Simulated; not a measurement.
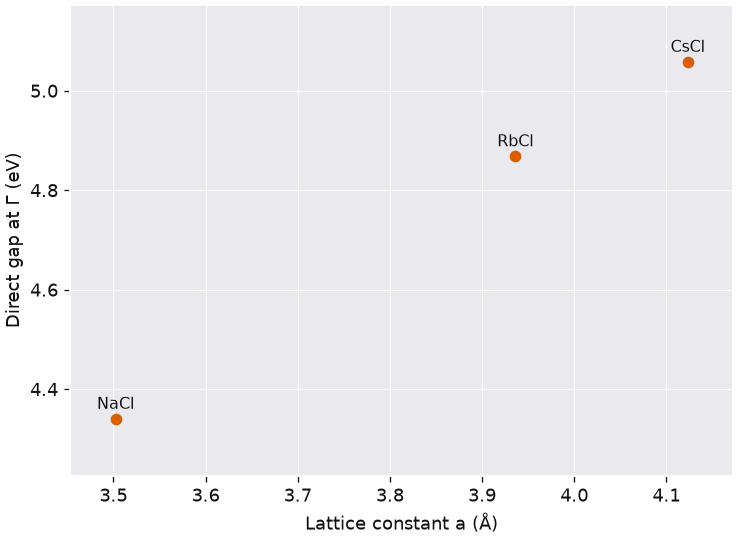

Direct gap at Γ, for three CsCl-type crystals against the lattice constant, each in its database cell. All by the program with PBEsol, without spin-orbit coupling, no moments; potentials: built-in PAW (NaCl); built-in PAW set (RbCl and CsCl).

> How does the value at Γ change from Na to Cs?

NaCl 4.34, RbCl 4.87 and CsCl 5.06 eV: it rises at each step to the heavier element.

| compound | a (Å) | k mesh | Γ (eV) | smallest gap found (eV) |
| --- | --- | --- | --- | --- |
| NaCl | 3.502 | 8×8×8 | 4.34 | 3.84 |
| RbCl | 3.936 | 6×6×6 | 4.87 | 4.77 |
| CsCl | 4.123 | 6×6×6 | 5.06 | 5.06 |

The PAW data sets were made with another functional. LDA, GGA and most meta-GGA functionals understate gaps. The usual form of NaCl is rocksalt. The usual form of RbCl is rocksalt. CsCl: spin-orbit coupling is left out, which matters for Cs. The cells aren't all at rest for this functional, so they lie at different pressures. In NaCl and RbCl the smallest gap is indirect or lies off these points.

Time and hardware: 3 timed runs behind this (inputs of 2 atoms) took 1.6 to 11 s of wall time each, on 1 to 2 threads of Intel Xeon Platinum 8488C (Sapphire Rapids) or Intel Xeon at 2.7 GHz (where recorded). For example: PBEsol band structure, 1.6 s on 2 threads. Some hosts were shared, and the program was a development build.
